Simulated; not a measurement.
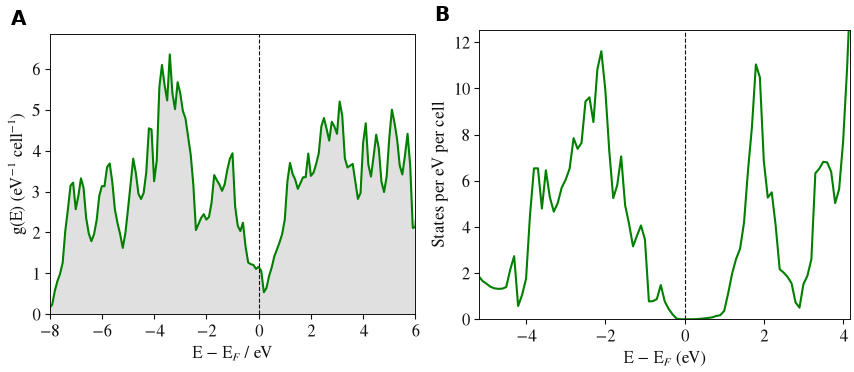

Two computed total densities of states (energies from the Fermi level, put mid-gap where there is a gap).

**Match each plot to its system.**
1. InSe, space group P6_3/mmc, 8 atoms in the cell; PBE+D3(BJ), the program
2. P$_{2}$W, space group Cmc2_1 (No. 36), 6 atoms in the cell; PBEsol, the program

A is 2 (P$_{2}$W: metal, 6 atoms in the cell); B is 1 (InSe: gap 0.4 eV, 8 atoms in the cell).

Time and hardware: of two timed runs behind this, the shorter took 1.8 min of wall time and the longer 2.7 min, on 2 threads of Arm Neoverse V2 or Intel Xeon Platinum 8488C (Sapphire Rapids). Shared hosts; development build.
